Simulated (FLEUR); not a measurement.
```xyz
8
Lattice="4.4226 0.0000 0.0000 0.0000 4.4226 0.0000 0.0000 0.0000 4.4226" Properties=species:S:1:pos:R:3 pbc="T T T"
Ta    2.2113    0.0000    0.0000
Ta    0.0000    2.2113    0.0000
Ta    0.0000    0.0000    2.2113
Ta    2.2113    2.2113    2.2113
N     0.0000    0.0000    0.0000
N     2.2113    2.2113    0.0000
N     2.2113    0.0000    2.2113
N     0.0000    2.2113    2.2113
```

Space group Fm-3m; a cell that goes back to a database of computed crystals (as listed there, or changed since), not necessarily the ambient phase.

Theory: Kohn-Sham DFT of a periodic cell, SCAN, all-electron (FLEUR).

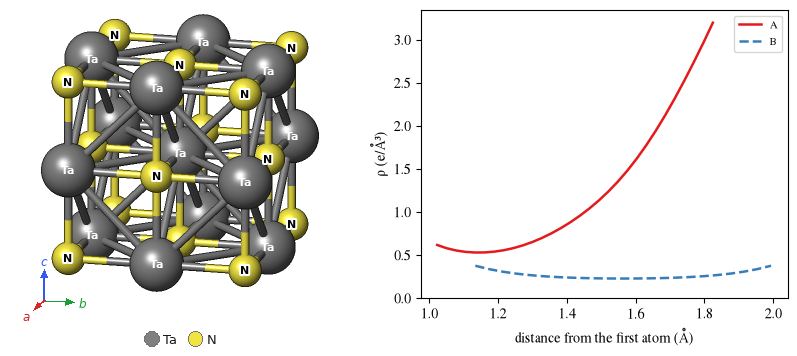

TaN. Total electron density along straight lines between neighbouring atoms. The curves leave out the atomic cores. The structure is drawn too.

The calculation treats all electrons.

Which curve belongs to which contact (Ta–N and Ta–Ta)? The first atom named is at distance zero.

Answer. Curve A: Ta–N (2.21 Å): ρ at the midpoint is about 0.54 e/Å³. Curve B: Ta–Ta (3.13 Å): ρ at the midpoint is about 0.23 e/Å³.

The SCAN band structure behind this (2 atoms in its input) needed 57 s of wall time on one thread of Arm Neoverse V1. The command was `inpgen -f crystal.txt -profile fastHighL; fleur_MPI; fleur_MPI (bands)`. The host was shared, so the time is rough.
